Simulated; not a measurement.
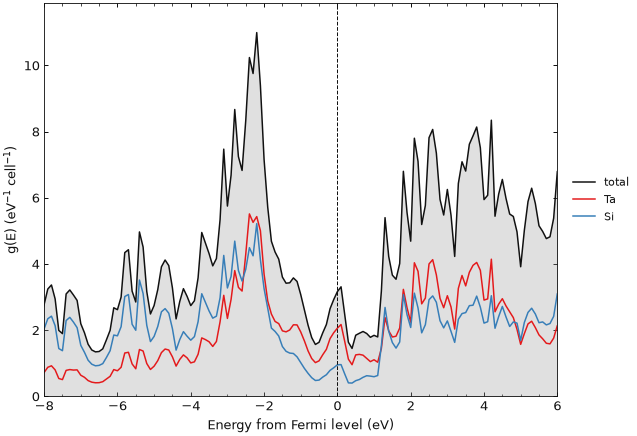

Density of states. Energies are counted from the Fermi level. The partial curves are projected on Löwdin-orthogonalised atomic shells.

System: TaSi2, space group P6_222, 9 atoms in the cell.

```
Ta Si
1.0
     4.78000    0.00000    0.00000
    -2.39000    4.13960    0.00000
     0.00000    0.00000    6.56400
Ta Si
3 6
Cartesian
  -1.1950 2.0698 1.0940
  1.1950 2.0698 5.4700
  2.3900 0.0000 3.2820
  1.1949 0.6899 1.0940
  -1.1951 3.4497 5.4700
  2.3900 2.7599 3.2820
  1.1951 3.4497 1.0940
  3.5851 0.6899 5.4700
  0.0000 1.3797 3.2820
```

Computed with an electronic-structure code: PBEsol, Ta d U = 8 eV, built-in PAW, no spin polarisation, no spin-orbit coupling, 7×7×4 k mesh in the self-consistent step, 420 eV cutoff, Fermi-Dirac smearing of 0.05 eV.

> Metal or insulator, and how many states lie at the Fermi level?

It is a metal. The density of states at the Fermi level is about 2.9 per eV and cell (mean within 0.25 eV), or 0.32 per atom.

> Where is the tallest peak in the window, and which states make it?

The tallest peak in the window is at −2.2 eV; by projected weight it is Ta (54 %) and Si (46 %).

> What carries the states at the Fermi level?

By projected weight, the states within 0.3 eV of the Fermi level are Ta (70 %) and Si (30 %).

The density of states comes from the program's own step for it, whose mesh and broadening can differ from those of the self-consistent step. The cell's inner coordinates are idealised or old. U without spin polarisation on a metal has little footing. The U is typed as a test and isn't derived for this compound. Spin-orbit coupling is left out, which matters for Ta. The PAW data sets were made with another functional.

Time and hardware: the run behind this (9 atoms in its input) took 20 s of wall time on 4 threads of Arm Neoverse V1, with a peak memory of 0.79 GiB. The command was `dft run input.yaml --threads 4 --pin off --max-ram 11264MiB --backend cpu --events-out ev --progress --plain --runs-dir out`. The host was shared with other jobs. The program was a development build.
